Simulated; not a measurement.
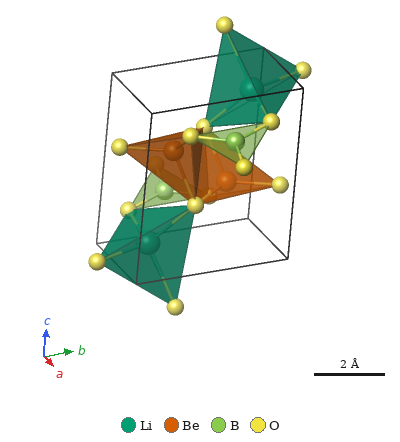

Fig. 1: The starting structure (polyhedral view of the cell of the calculation, seen slightly off an axis; polyhedra are completed across the faces of the cell).

**Run report: LiBeBO3, molecular dynamics (part 1 of 2)**

The run: molecular dynamics of LiBeBO3 (P-1, 12 atoms in the cell). Method and program: DFT with PBE, PAW plane waves, no spin polarisation.

The structure derives from an entry of the Crystallography Open Database.

Input file
```yaml
crystal:
  lattice:
    - [4.620589, 0.0, 0.0]
    - [2.267734, 4.094465, 0.0]
    - [1.818241, 1.489995, 5.397399]
  atoms:
    - { symbol: Li, position: [0.7419, 0.1288, 0.1632] }
    - { symbol: Li, position: [0.2581, 0.8712, 0.8368] }
    - { symbol: Be, position: [0.3572, 0.7275, 0.3424] }
    - { symbol: Be, position: [0.6428, 0.2725, 0.6576] }
    - { symbol: B, position: [0.0705, 0.403, 0.2692] }
    - { symbol: B, position: [0.9295, 0.597, 0.7308] }
    - { symbol: O, position: [0.1246, 0.688, 0.20826] }
    - { symbol: O, position: [0.8754, 0.312, 0.79174] }
    - { symbol: O, position: [0.3294, 0.0983, 0.2598] }
    - { symbol: O, position: [0.6706, 0.9017, 0.7402] }
    - { symbol: O, position: [0.2565, 0.5768, 0.66029] }
    - { symbol: O, position: [0.7435, 0.4232, 0.33971] }
kpoints:
  mp_grid: { grid: [4, 4, 3] }
magnetization:
  spin_polarized: false
scf:
  occupations: { method: fermi_dirac, width: 0.05 }
hamiltonian:
  pseudopotentials: { kind: paw }
  xc: pbe
basis:
  ecutwfc: 420
md:
  timestep: 2.0
  n_steps: 40
  ensemble: nvt_langevin
  temperature: 300.0
  initial_velocities: maxwell_boltzmann
  seed: 187541
```

Launched with:
```bash
dft run input.yaml --threads 2 --pin off --max-ram 2560MiB --backend cpu --events-out ev --progress --plain --runs-dir out
```

The program's output
```
Warning: md: disabling space-group detection — thermal motion breaks the input geometry's symmetry, so no spatial operation reduces the k-mesh or symmetrises the density; time reversal is kept, so that k and −k are solved as one point where they differ and the mesh holds both, and exact exchange and, on two spinor components, a DFT+U term hold to it where the run has them: on two components no moment then forms, and a state that bears one, which a typed moment (crystal.atoms[].spin; refused beside efield: under a hybrid functional) reaches, can lie lower, under hf by electronvolts; crystal.symmetry.detect: false (a key that needs symmetry detection or time reversal refuses this as the deck is read) with time_reversal: false beside it drops time reversal too
Engine: dft, aarch64-unknown-linux-gnu
Pseudopotentials: kind: paw
Pseudopotential: Li, paw, valence charge 3, recommended cutoff 420 eV (normal), Li.paw
Pseudopotential: Be, paw, valence charge 2, recommended cutoff 420 eV (normal), Be.paw
Pseudopotential: B, paw, valence charge 3, recommended cutoff 420 eV (normal), B.paw
Pseudopotential: O, paw, valence charge 6, recommended cutoff 420 eV (normal), O.paw
Functional definition: PBE
  parameter kappa = 0.804
  parameter beta = 0.06672455060314922
  exchange = pbe_x(kappa = kappa, mu = beta*pi^2/3)
  correlation = pbe_c(beta = beta)
Crystal: 12 atoms, lattice volume = 102.113 Å³
Basis set: ecut = 420 eV, 1995 PW (Γ), exchange–correlation on 64×64×80 points (8 copies of the dense FFT grid, shifted against one another)
Bands: 38, of which v1, the nominal top of the filled ones, is band 26 counted from 1 (25 counted from 0)
Symmetry: 1 space group operations
k-points: 26 of 48 (time reversal used)
Non-local potential: Li, projectors of the file, l = 0: 3, l = 1: 2, l = 2: 1
Non-local potential: Be, projectors of the file, l = 0: 2, l = 1: 2, l = 2: 1
Non-local potential: B, projectors of the file, l = 0: 2, l = 1: 2, l = 2: 1
Non-local potential: O, projectors of the file, l = 0: 2, l = 1: 2, l = 2: 1
PAW form: soft (Blöchl's): semilocal exchange-correlation on the pseudo side does not see the compensation charge
PAW one-centre angular grid: Li, 110 points (default); XC on 64 Gauss nodes
PAW one-centre angular grid: Be, 110 points (default); XC on 64 Gauss nodes
PAW one-centre angular grid: B, 110 points (default); XC on 64 Gauss nodes
PAW one-centre angular grid: O, 110 points (default); XC on 64 Gauss nodes
Initial density: superposition of atomic densities (neutral atoms: chi_scale 0, normalization atom), corrected by the library's trained network
Initial wavefunctions: pseudopotential atomic-orbital guess
Functional: x = pbe(κ = 0.804, μ = 0.2195149727645171), c = pbe(β = 0.06672455060314922)
SCF iter   1: F=—  HF=-4326.544768 eV  |F-HF|=—  |Δ(HF+E_count)|=         —  Δρ=1.51e-3  dr2=7.91e-4  ethr=1.77e-3  ⟨swp⟩=6.4  Hψ=4903  notcnv=0  defer=34
preconditioner: auto → Resta (q_TF=auto, 2.438 Å⁻¹)  ε∞=3.1  [insulator: Δε(μ)=6.302 eV  Ē_g=17.455 eV  σ=0.050 eV  W_gap=1.00  n_scr=24 (ndim 8)  ℏωp=25.5 eV  f_vac=0.005  D(μ)=0.00/eV (n_scr^D=0)  ε∞_Penn≈3.1]
SCF iter   2: F=—  HF=-4326.546588 eV  |F-HF|=—  |Δ(HF+E_count)|=   1.82e-3  Δρ=8.12e-4  dr2=1.95e-4  ethr=1.52e-6  ⟨swp⟩=2.0  Hψ=1681  notcnv=0  defer=84
SCF iter   3: F=—  HF=-4326.547149 eV  |F-HF|=—  |Δ(HF+E_count)|=   5.61e-4  Δρ=3.43e-4  dr2=3.55e-5  ethr=3.74e-7  ⟨swp⟩=2.0  Hψ=1287  notcnv=0  defer=84
SCF iter   4: F=—  HF=-4326.547318 eV  |F-HF|=—  |Δ(HF+E_count)|=   1.69e-4  Δρ=6.71e-5  dr2=3.28e-6  ethr=6.83e-8  ⟨swp⟩=2.0  Hψ=1461  notcnv=0  defer=84
SCF iter   5: F=—  HF=-4326.547319 eV  |F-HF|=—  |Δ(HF+E_count)|=   1.05e-6  Δρ=2.58e-5  dr2=4.75e-7  ethr=6.30e-9  ⟨swp⟩=2.0  Hψ=1326  notcnv=0  defer=84
SCF iter   6: F=—  HF=-4326.547320 eV  |F-HF|=—  |Δ(HF+E_count)|=   5.37e-7  Δρ=1.03e-5  dr2=8.10e-8  ethr=9.13e-10  ⟨swp⟩=2.0  Hψ=1329  notcnv=0  defer=84
SCF iter   7: F=-4326.547320 eV  HF=-4326.547320 eV  |F-HF|=3.03e-10  |Δ(HF+E_count)|=   6.51e-9  Δρ=2.64e-6  dr2=5.70e-9  ethr=2.31e-11  ⟨swp⟩=3.0  Hψ=3756  notcnv=0
SCF 1 converged in 7 iterations: F = -4326.547320 eV  dr2 = 5.70e-9
  greatest PAW one-centre occupation: 1.000 electrons in one spin orbital (limit 2), on the Li atom at site 1 (counted from 0), in its partial waves of l = 0
md step     0: t =     0.00 fs  T =   275.0 K  F+E_penalty+E_count = -4326.54731980 eV  E_kin = 0.426558 eV  (7 SCF iters)
Initial density: handed on by an earlier stage of this run
Initial wavefunctions: those handed on with the density
iter 1 solved again at ethr=2.73e-5 eV; its pass at ethr=3.10e-3 eV (dr2=1.42e-2 eV) is discarded
SCF iter   1: F=—  HF=-4326.528233 eV  |F-HF|=—  |Δ(HF+E_count)|=         —  Δρ=4.40e-3  dr2=1.38e-2  ethr=2.73e-5  ⟨swp⟩=3.2  Hψ=4690  notcnv=0
preconditioner: auto → Resta (q_TF=auto, 2.438 Å⁻¹)  ε∞=3.1  [insulator: Δε(μ)=6.306 eV  Ē_g=17.448 eV  σ=0.050 eV  W_gap=1.00  n_scr=24 (ndim 8)  ℏωp=25.5 eV  f_vac=0.003  D(μ)=0.00/eV (n_scr^D=0)  ε∞_Penn≈3.1]
SCF iter   2: F=—  HF=-4326.524158 eV  |F-HF|=—  |Δ(HF+E_count)|=   4.08e-3  Δρ=2.00e-3  dr2=3.07e-3  ethr=2.66e-5  ⟨swp⟩=2.0  Hψ=1527  notcnv=0
SCF iter   3: F=—  HF=-4326.523265 eV  |F-HF|=—  |Δ(HF+E_count)|=   8.92e-4  Δρ=7.13e-4  dr2=3.52e-4  ethr=5.90e-6  ⟨swp⟩=2.0  Hψ=1437  notcnv=0
SCF iter   4: F=—  HF=-4326.523194 eV  |F-HF|=—  |Δ(HF+E_count)|=   7.11e-5  Δρ=1.73e-4  dr2=3.03e-5  ethr=6.77e-7  ⟨swp⟩=2.0  Hψ=1417  notcnv=0
SCF iter   5: F=—  HF=-4326.523157 eV  |F-HF|=—  |Δ(HF+E_count)|=   3.71e-5  Δρ=3.76e-5  dr2=1.38e-6  ethr=5.83e-8  ⟨swp⟩=2.4  Hψ=1596  notcnv=0
SCF iter   6: F=—  HF=-4326.523158 eV  |F-HF|=—  |Δ(HF+E_count)|=   5.99e-7  Δρ=2.71e-5  dr2=5.38e-7  ethr=2.65e-9  ⟨swp⟩=2.0  Hψ=1597  notcnv=0
SCF iter   7: F=—  HF=-4326.523157 eV  |F-HF|=—  |Δ(HF+E_count)|=   1.05e-7  Δρ=4.04e-6  dr2=1.25e-8  ethr=1.04e-9  ⟨swp⟩=2.0  Hψ=1470  notcnv=0
SCF iter   8: F=-4326.523157 eV  HF=-4326.523157 eV  |F-HF|=1.13e-10  |Δ(HF+E_count)|=   1.53e-8  Δρ=1.31e-6  dr2=1.39e-9  ethr=2.31e-11  ⟨swp⟩=4.0  Hψ=2896  notcnv=0
SCF 2 converged in 8 iterations: F = -4326.523157 eV  dr2 = 1.39e-9
  greatest PAW one-centre occupation: 1.000 electrons in one spin orbital (limit 2), on the Li atom at site 0 (counted from 0), in its partial waves of l = 0
md step     1: t =     2.00 fs  T =   269.5 K  F+E_penalty+E_count = -4326.52315749 eV  E_kin = 0.417950 eV  (8 SCF iters)
[... from here on the SCF iterations and repeated set-up lines of each step are left out, up to the last step ...]
SCF 3 converged in 7 iterations: F = -4326.444406 eV  dr2 = 1.16e-8
md step     2: t =     4.00 fs  T =   223.0 K  F+E_penalty+E_count = -4326.44440638 eV  E_kin = 0.345870 eV  (7 SCF iters)
SCF 4 converged in 7 iterations: F = -4326.356934 eV  dr2 = 7.77e-9
md step     3: t =     6.00 fs  T =   166.7 K  F+E_penalty+E_count = -4326.35693445 eV  E_kin = 0.258563 eV  (7 SCF iters)
SCF 5 converged in 7 iterations: F = -4326.291232 eV  dr2 = 8.30e-9
md step     4: t =     8.00 fs  T =   144.8 K  F+E_penalty+E_count = -4326.29123170 eV  E_kin = 0.224580 eV  (7 SCF iters)
SCF 6 converged in 7 iterations: F = -4326.255496 eV  dr2 = 6.77e-10
md step     5: t =    10.00 fs  T =   119.3 K  F+E_penalty+E_count = -4326.25549613 eV  E_kin = 0.185094 eV  (7 SCF iters)
SCF 7 converged in 6 iterations: F = -4326.235430 eV  dr2 = 7.14e-9
md step     6: t =    12.00 fs  T =   100.0 K  F+E_penalty+E_count = -4326.23543024 eV  E_kin = 0.155179 eV  (6 SCF iters)
SCF 8 converged in 7 iterations: F = -4326.231679 eV  dr2 = 1.04e-9
md step     7: t =    14.00 fs  T =   116.3 K  F+E_penalty+E_count = -4326.23167910 eV  E_kin = 0.180359 eV  (7 SCF iters)
SCF 9 converged in 6 iterations: F = -4326.249795 eV  dr2 = 6.81e-9
md step     8: t =    16.00 fs  T =   136.4 K  F+E_penalty+E_count = -4326.24979545 eV  E_kin = 0.211543 eV  (6 SCF iters)
SCF 10 converged in 7 iterations: F = -4326.274746 eV  dr2 = 1.28e-9
md step     9: t =    18.00 fs  T =   139.9 K  F+E_penalty+E_count = -4326.27474625 eV  E_kin = 0.216931 eV  (7 SCF iters)
SCF 11 converged in 7 iterations: F = -4326.301281 eV  dr2 = 5.22e-9
md step    10: t =    20.00 fs  T =   159.4 K  F+E_penalty+E_count = -4326.30128147 eV  E_kin = 0.247283 eV  (7 SCF iters)
SCF 12 converged in 7 iterations: F = -4326.320276 eV  dr2 = 7.94e-10
md step    11: t =    22.00 fs  T =   181.7 K  F+E_penalty+E_count = -4326.32027584 eV  E_kin = 0.281762 eV  (7 SCF iters)
SCF 13 converged in 7 iterations: F = -4326.322600 eV  dr2 = 1.91e-9
md step    12: t =    24.00 fs  T =   183.8 K  F+E_penalty+E_count = -4326.32259994 eV  E_kin = 0.285099 eV  (7 SCF iters)
SCF 14 converged in 7 iterations: F = -4326.307434 eV  dr2 = 1.43e-9
md step    13: t =    26.00 fs  T =   185.8 K  F+E_penalty+E_count = -4326.30743430 eV  E_kin = 0.288240 eV  (7 SCF iters)
SCF 15 converged in 6 iterations: F = -4326.279086 eV  dr2 = 1.07e-8
md step    14: t =    28.00 fs  T =   155.6 K  F+E_penalty+E_count = -4326.27908603 eV  E_kin = 0.241408 eV  (6 SCF iters)
SCF 16 converged in 7 iterations: F = -4326.258305 eV  dr2 = 1.81e-9
md step    15: t =    30.00 fs  T =   127.7 K  F+E_penalty+E_count = -4326.25830499 eV  E_kin = 0.198106 eV  (7 SCF iters)
SCF 17 converged in 6 iterations: F = -4326.249818 eV  dr2 = 8.43e-9
md step    16: t =    32.00 fs  T =   125.4 K  F+E_penalty+E_count = -4326.24981845 eV  E_kin = 0.194437 eV  (6 SCF iters)
SCF 18 converged in 6 iterations: F = -4326.240627 eV  dr2 = 6.71e-9
md step    17: t =    34.00 fs  T =   140.4 K  F+E_penalty+E_count = -4326.24062671 eV  E_kin = 0.217823 eV  (6 SCF iters)
SCF 19 converged in 7 iterations: F = -4326.229473 eV  dr2 = 1.15e-9
md step    18: t =    36.00 fs  T =   163.1 K  F+E_penalty+E_count = -4326.22947306 eV  E_kin = 0.252936 eV  (7 SCF iters)
SCF 20 converged in 6 iterations: F = -4326.227196 eV  dr2 = 4.99e-9
md step    19: t =    38.00 fs  T =   162.5 K  F+E_penalty+E_count = -4326.22719601 eV  E_kin = 0.252059 eV  (6 SCF iters)
SCF 21 converged in 7 iterations: F = -4326.243352 eV  dr2 = 5.50e-9
md step    20: t =    40.00 fs  T =   174.9 K  F+E_penalty+E_count = -4326.24335241 eV  E_kin = 0.271362 eV  (7 SCF iters)
SCF 22 converged in 6 iterations: F = -4326.278378 eV  dr2 = 1.01e-8
md step    21: t =    42.00 fs  T =   229.9 K  F+E_penalty+E_count = -4326.27837838 eV  E_kin = 0.356587 eV  (6 SCF iters)
SCF 23 converged in 6 iterations: F = -4326.322082 eV  dr2 = 1.20e-8
md step    22: t =    44.00 fs  T =   276.5 K  F+E_penalty+E_count = -4326.32208246 eV  E_kin = 0.428853 eV  (6 SCF iters)
SCF 24 converged in 7 iterations: F = -4326.352998 eV  dr2 = 1.55e-9
md step    23: t =    46.00 fs  T =   329.7 K  F+E_penalty+E_count = -4326.35299798 eV  E_kin = 0.511394 eV  (7 SCF iters)
SCF 25 converged in 6 iterations: F = -4326.347322 eV  dr2 = 5.66e-9
md step    24: t =    48.00 fs  T =   307.4 K  F+E_penalty+E_count = -4326.34732178 eV  E_kin = 0.476782 eV  (6 SCF iters)
SCF 26 converged in 7 iterations: F = -4326.309000 eV  dr2 = 1.17e-9
md step    25: t =    50.00 fs  T =   286.9 K  F+E_penalty+E_count = -4326.30900010 eV  E_kin = 0.444998 eV  (7 SCF iters)
SCF 27 converged in 7 iterations: F = -4326.255975 eV  dr2 = 1.70e-9
md step    26: t =    52.00 fs  T =   242.7 K  F+E_penalty+E_count = -4326.25597465 eV  E_kin = 0.376432 eV  (7 SCF iters)
SCF 28 converged in 7 iterations: F = -4326.212279 eV  dr2 = 1.23e-9
md step    27: t =    54.00 fs  T =   239.8 K  F+E_penalty+E_count = -4326.21227918 eV  E_kin = 0.372018 eV  (7 SCF iters)
SCF 29 converged in 6 iterations: F = -4326.192677 eV  dr2 = 9.25e-9
md step    28: t =    56.00 fs  T =   217.6 K  F+E_penalty+E_count = -4326.19267686 eV  E_kin = 0.337576 eV  (6 SCF iters)
SCF 30 converged in 7 iterations: F = -4326.191284 eV  dr2 = 3.34e-9
md step    29: t =    58.00 fs  T =   218.4 K  F+E_penalty+E_count = -4326.19128404 eV  E_kin = 0.338726 eV  (7 SCF iters)
SCF 31 converged in 8 iterations: F = -4326.193826 eV  dr2 = 4.31e-9
md step    30: t =    60.00 fs  T =   241.1 K  F+E_penalty+E_count = -4326.19382622 eV  E_kin = 0.373950 eV  (8 SCF iters)
SCF 32 converged in 6 iterations: F = -4326.186116 eV  dr2 = 1.11e-8
md step    31: t =    62.00 fs  T =   246.8 K  F+E_penalty+E_count = -4326.18611579 eV  E_kin = 0.382851 eV  (6 SCF iters)
SCF 33 converged in 7 iterations: F = -4326.171070 eV  dr2 = 1.38e-9
md step    32: t =    64.00 fs  T =   232.6 K  F+E_penalty+E_count = -4326.17106973 eV  E_kin = 0.360789 eV  (7 SCF iters)
SCF 34 converged in 6 iterations: F = -4326.159537 eV  dr2 = 7.61e-9
md step    33: t =    66.00 fs  T =   241.2 K  F+E_penalty+E_count = -4326.15953656 eV  E_kin = 0.374078 eV  (6 SCF iters)
SCF 35 converged in 7 iterations: F = -4326.154598 eV  dr2 = 1.04e-9
md step    34: t =    68.00 fs  T =   212.1 K  F+E_penalty+E_count = -4326.15459774 eV  E_kin = 0.329067 eV  (7 SCF iters)
SCF 36 converged in 6 iterations: F = -4326.153350 eV  dr2 = 2.38e-9
md step    35: t =    70.00 fs  T =   177.6 K  F+E_penalty+E_count = -4326.15334984 eV  E_kin = 0.275485 eV  (6 SCF iters)
SCF 37 converged in 7 iterations: F = -4326.158001 eV  dr2 = 1.99e-9
md step    36: t =    72.00 fs  T =   183.6 K  F+E_penalty+E_count = -4326.15800055 eV  E_kin = 0.284779 eV  (7 SCF iters)
SCF 38 converged in 6 iterations: F = -4326.168545 eV  dr2 = 5.02e-9
md step    37: t =    74.00 fs  T =   214.8 K  F+E_penalty+E_count = -4326.16854482 eV  E_kin = 0.333132 eV  (6 SCF iters)
SCF 39 converged in 7 iterations: F = -4326.179345 eV  dr2 = 2.75e-9
md step    38: t =    76.00 fs  T =   265.9 K  F+E_penalty+E_count = -4326.17934477 eV  E_kin = 0.412504 eV  (7 SCF iters)
SCF 40 converged in 7 iterations: F = -4326.179145 eV  dr2 = 1.20e-9
md step    39: t =    78.00 fs  T =   277.8 K  F+E_penalty+E_count = -4326.17914488 eV  E_kin = 0.430885 eV  (7 SCF iters)
iter 1 solved again at ethr=3.03e-5 eV; its pass at ethr=3.10e-3 eV (dr2=1.57e-2 eV) is discarded
```

Cost: the run behind this (12 atoms in its input) needed 2.4 min on 2 threads of Arm Neoverse V2, with a peak memory of 0.41 GiB. The host was shared, so the time is rough. The program was a development build.
